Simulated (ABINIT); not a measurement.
## Run report: Mo$_{2}$C, optical-spectrum calculation (part 1 of 2)

System: Mo$_{2}$C (P-3m1, 3 atoms in the cell).
Method: Kohn-Sham DFT of a periodic cell, LDA, PseudoDojo NC SR LDA v0.4.1 standard, no spin polarisation (ABINIT 10.8.3).

The structure derives from a Materials Project entry.

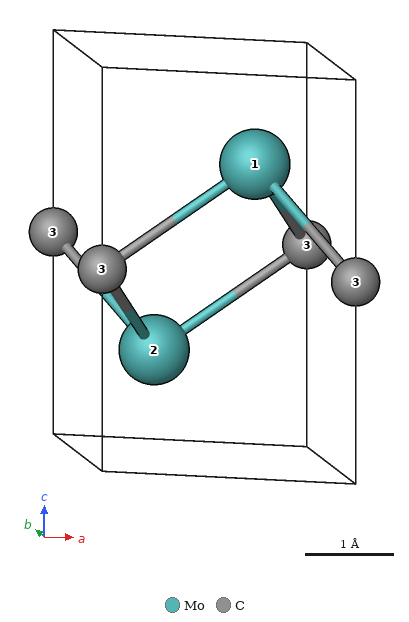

The structure (ball-and-stick view of the cell of the calculation, seen slightly off an axis; atoms are numbered from 1 in the order of the input).

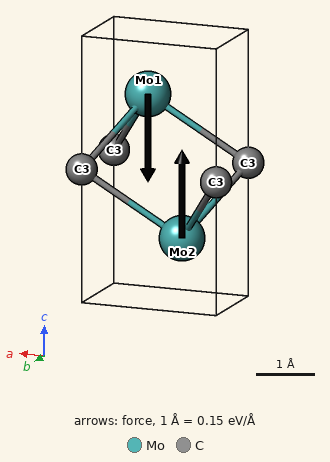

Forces on the atoms as black arrows (ball-and-stick view of the cell of the calculation, seen at an oblique angle; atoms are numbered from 1 in the order of the input). The largest act on Mo1, Mo2 (0.23 eV/Å). The geometry is not a stationary point of this energy.

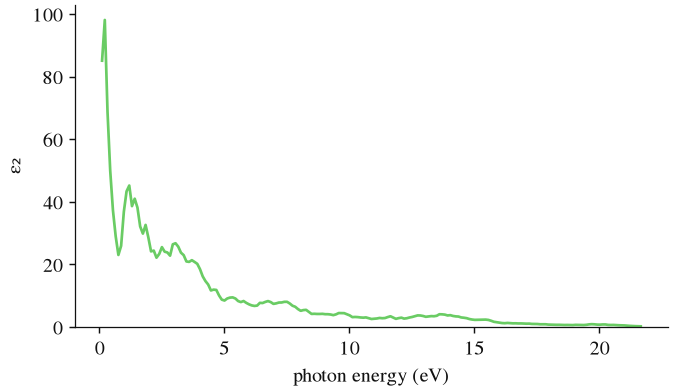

Imaginary part of the dielectric function (first component that the program prints). The highest peak, 98.1, lies at 0.22 eV.

The input that produced these results follows, with the program's output.

### Input file
```
# Datasets
ndtset 3

# Pseudopotentials
pp_dirpath "./"
pseudos "Mo.upf, C.upf"

# Structure
acell 3*1.0
rprim
     5.7750969593     0.0000000000     0.0000000000
    -2.8875484796     5.0013806760     0.0000000000
     0.0000000000     0.0000000000     8.7663579505
ntypat 2
znucl 42 6
natom 3
typat 1 1 2
xred
            2/3            1/3   0.7502315700
            1/3            2/3   0.2497684300
            0.0            0.0            1/2

# Plane-wave basis
ecut 35.0

# k points
ngkpt 12 12 8
nshiftk 1
shiftk 0.0 0.0 0.5
istwfk *1

# Exchange and correlation
ixc 7

# Bands and occupations
occopt 3
tsmear 0.00183747

# SCF cycle
nstep 80

# Output
iomode 3
prteig 0
prtebands 0

# Dataset 1: ground state
nband1 20
tolvrs1 1.0e-12
prtden1 1
prtwf1 0
kptopt1 1

# Dataset 2: empty bands at fixed density
iscf2 -3
getden2 1
nband2 28
nbdbuf2 4
tolwfr2 1.0e-12
nstep2 120
prtden2 0
kptopt2 1

# Dataset 3: wave functions and velocity matrix elements in the full zone
optdriver3 8
wfk_task3 "wfk_optics_fullbz"
getwfk3 2
nband3 24
kptopt3 1
prtevk3 1
inclvkb3 2
```

### File optic.abi
```
&FILES
 ddkfile_1 = 'runo_DS3_1_EVK.nc',
 ddkfile_2 = 'runo_DS3_2_EVK.nc',
 ddkfile_3 = 'runo_DS3_3_EVK.nc',
 wfkfile = 'runo_DS3_WFK.nc'
/
&PARAMETERS
 broadening = 0.003675,
 domega = 0.002,
 maxomega = 0.8,
 scissor = 0.000000,
 tolerance = 0.002
/
&COMPUTATIONS
 num_lin_comp = 2,
 lin_comp = 11,33,
 num_nonlin_comp = 0
/
```

Launched with:
```bash
abinit run.abi > log 2>&1
optic optic.abi > optic.log 2>&1
```

### Output
```
.Version 10.8.3 of ABINIT
 DATASET    1 : space group P-3 m 1 (#164); Bravais hP (primitive hexag.)
================================================================================
 Values of the parameters that define the memory need for DATASET  1.
     intxc =       0    ionmov =       0      iscf =       7    lmnmax =       6
     lnmax =       6     mgfft =      48  mpssoang =       3    mqgrid =    3001
     natom =       3  nloc_mem =       1    nspden =       1   nspinor =       1
    nsppol =       1      nsym =      12    n1xccc =    2501    ntypat =       2
    occopt =       3   xclevel =       1
       mpw =        2537          nfft =       49152          nkpt =         124
================================================================================
================================================================================

 DATASET    2 : space group P-3 m 1 (#164); Bravais hP (primitive hexag.)
================================================================================
 Values of the parameters that define the memory need for DATASET  2.
     intxc =       0    ionmov =       0      iscf =      -3    lmnmax =       6
     lnmax =       6     mgfft =      48  mpssoang =       3    mqgrid =    3001
     natom =       3  nloc_mem =       1    nspden =       1   nspinor =       1
    nsppol =       1      nsym =      12    n1xccc =    2501    ntypat =       2
    occopt =       3   xclevel =       1
       mpw =        2537          nfft =       49152          nkpt =         124
================================================================================
================================================================================

 DATASET    3 : space group P-3 m 1 (#164); Bravais hP (primitive hexag.)
================================================================================
 Values of the parameters that define the memory need for DATASET  3.
     intxc =       0    ionmov =       0      iscf =       7    lmnmax =       6
     lnmax =       6     mgfft =      48  mpssoang =       3    mqgrid =    3001
     natom =       3  nloc_mem =       1    nspden =       1   nspinor =       1
    nsppol =       1      nsym =      12    n1xccc =    2501    ntypat =       2
    occopt =       3   xclevel =       1
       mpw =        2537          nfft =       49152          nkpt =         124
================================================================================
================================================================================

--------------------------------------------------------------------------------
------------- Echo of variables that govern the present computation ------------
--------------------------------------------------------------------------------
 -outvars: echo values of preprocessed input variables --------
            acell      1.0000000000E+00  1.0000000000E+00  1.0000000000E+00 Bohr
              amu      9.59400000E+01  1.20110000E+01
             ecut      3.50000000E+01 Hartree
           getden1          0
           getden2          1
           getden3          0
           getwfk1          0
           getwfk2          0
           getwfk3          2
             iscf1          7
             iscf2         -3
             iscf3          7
              ixc           7
           jdtset        1    2    3
                       outvar_i_n : Printing only first  50 k-points.
         kptrlatt       12    0    0      0   12    0      0    0    8
          kptrlen      6.93011635E+01
            natom           3
            nband1         20
            nband2         28
            nband3         24
           nbdbuf1          0
           nbdbuf2          4
           nbdbuf3          0
           ndtset           3
            ngfft          32      32      48
             nkpt         124
            nstep1         80
            nstep2        120
            nstep3         80
             nsym          12
           ntypat           2
                       prtocc : prtvol=0, do not print more k-points.
                       prtocc : prtvol=0, do not print more k-points.
                       prtocc : prtvol=0, do not print more k-points.
           occopt           3
        optdriver1          0
        optdriver2          0
        optdriver3          8
           prtden1          1
           prtden2          0
           prtden3          1
        prtebands           0
           prteig           0
           prtevk1          0
           prtevk2          0
           prtevk3          1
            prtwf1          0
            prtwf2          1
            prtwf3          1
            rprim      5.7750969593E+00  0.0000000000E+00  0.0000000000E+00
                      -2.8875484796E+00  5.0013806760E+00  0.0000000000E+00
                       0.0000000000E+00  0.0000000000E+00  8.7663579505E+00
           shiftk      0.00000000E+00  0.00000000E+00  5.00000000E-01
          spgroup         164
           tolvrs1     1.00000000E-12
           tolvrs2     0.00000000E+00
           tolvrs3     0.00000000E+00
           tolwfr1     0.00000000E+00
           tolwfr2     1.00000000E-12
           tolwfr3     0.00000000E+00
           tsmear      1.83747000E-03 Hartree
            typat      1  1  2
         wfk_task1          0
         wfk_task2          0
         wfk_task3          7
                       outvars : Printing only first  50 k-points.
           xangst      1.5280248498E+00  8.8220555833E-01  3.4802918784E+00
                       1.7639224430E-11  1.7644111167E+00  1.1586649685E+00
                       0.0000000000E+00  0.0000000000E+00  2.3194784234E+00
            xcart      2.8875484797E+00  1.6671268920E+00  6.5767984884E+00
                       3.3333303245E-11  3.3342537840E+00  2.1895594621E+00
                       0.0000000000E+00  0.0000000000E+00  4.3831789752E+00
             xred      6.6666666667E-01  3.3333333333E-01  7.5023157000E-01
                       3.3333333333E-01  6.6666666667E-01  2.4976843000E-01
                       0.0000000000E+00  0.0000000000E+00  5.0000000000E-01
            znucl       42.00000    6.00000

================================================================================

 chkinp: Checking input parameters for consistency, jdtset=   1.

 chkinp: Checking input parameters for consistency, jdtset=   2.

 chkinp: Checking input parameters for consistency, jdtset=   3.

================================================================================
== DATASET  1 ==================================================================

--- !DatasetInfo
iteration_state: {dtset: 1, }
dimensions: {natom: 3, nkpt: 124, mband: 20, nsppol: 1, nspinor: 1, nspden: 1, mpw: 2537, }
cutoff_energies: {ecut:  35.0, pawecutdg:  -1.0, }
electrons: {nelect:   3.20000000E+01, charge:   0.00000000E+00, occopt:   3.00000000E+00, tsmear:   1.83747000E-03, }
meta: {optdriver: 0, ionmov: 0, optcell: 0, iscf: 7, paral_kgb: 0, }
...

 Exchange-correlation functional for the present dataset will be:
  LDA: Perdew-Wang 92 LSD fit to Ceperley-Alder data - ixc=7
  J.P.Perdew and Y.Wang, PRB 45, 13244 (1992)

 Real(R)+Recip(G) space primitive vectors, cartesian coordinates (Bohr,Bohr^-1):
 R(1)=  5.7750970  0.0000000  0.0000000  G(1)=  0.1731573  0.0999724  0.0000000
 R(2)= -2.8875485  5.0013807  0.0000000  G(2)=  0.0000000  0.1999448  0.0000000
 R(3)=  0.0000000  0.0000000  8.7663580  G(3)=  0.0000000  0.0000000  0.1140725
 Unit cell volume ucvol=  2.5320273E+02 bohr^3
 Angles (23,13,12)=  9.00000000E+01  9.00000000E+01  1.20000000E+02 degrees

 getcut: wavevector=  0.0000  0.0000  0.0000  ngfft=  32  32  48
         ecut(hartree)=     35.000   => boxcut(ratio)=   2.05600

--- Pseudopotential description ------------------------------------------------
- pspini: atom type   1  psp file is ./Mo.upf
  42.00000  14.00000  180309                  znucl, zion, pspdat
12 -1012 2 -1 1602                            pspcod,pspxc,lmax,lloc,mmax
     nproj     2     2     2

- pspini: atom type   2  psp file is ./C.upf
   6.00000   4.00000  180309                  znucl, zion, pspdat
12 -1012 1 -1 1234                            pspcod,pspxc,lmax,lloc,mmax
     nproj     2     2     0

   1.15510529E+03                                ecore*ucvol(ha*bohr**3)
--------------------------------------------------------------------------------

================================================================================

--- !BeginCycle
iteration_state: {dtset: 1, }
solver: {iscf: 7, nstep: 80, nline: 4, wfoptalg: 0, }
tolerances: {tolvrs: 1.00E-12, }
...

     iter   Etot(hartree)      deltaE(h)  residm     vres2
 ETOT  1  -146.30064084998    -1.463E+02 1.461E-01 1.938E+03
 ETOT  2  -146.18343601883     1.172E-01 3.760E-01 3.207E+03
 ETOT  3  -146.78257540331    -5.991E-01 1.565E-02 3.660E+00
 ETOT  4  -146.78454679317    -1.971E-03 1.198E-02 3.320E-01
 ETOT  5  -146.78456951050    -2.272E-05 2.005E-03 5.680E-01
 ETOT  6  -146.78469899623    -1.295E-04 2.495E-03 1.528E-02
 ETOT  7  -146.78470193520    -2.939E-06 4.374E-04 2.003E-04
 ETOT  8  -146.78470200033    -6.512E-08 9.011E-04 1.469E-04
 ETOT  9  -146.78470203198    -3.165E-08 2.089E-04 3.071E-06
 ETOT 10  -146.78470203259    -6.166E-10 4.851E-04 5.376E-07
 ETOT 11  -146.78470203269    -1.003E-10 1.404E-04 1.826E-09
 ETOT 12  -146.78470203270    -6.310E-12 3.030E-04 9.132E-10
 ETOT 13  -146.78470203270     1.876E-12 1.118E-04 4.606E-11
 ETOT 14  -146.78470203270    -4.832E-13 3.398E-04 1.649E-13

 At SCF step   14       vres2   =  1.65E-13 < tolvrs=  1.00E-12 =>converged.

 Cartesian components of stress tensor (hartree/bohr^3)
  sigma(1 1)=  3.86137515E-04  sigma(3 2)=  0.00000000E+00
  sigma(2 2)=  3.86137515E-04  sigma(3 1)=  0.00000000E+00
  sigma(3 3)=  3.57096814E-04  sigma(2 1)= -1.83981356E-13
```

Cost: the ABINIT run behind this (3 atoms in its input) took 9.8 min of wall time on one thread of AMD EPYC 7R43 (Zen 3). The host was shared, so the time is rough.
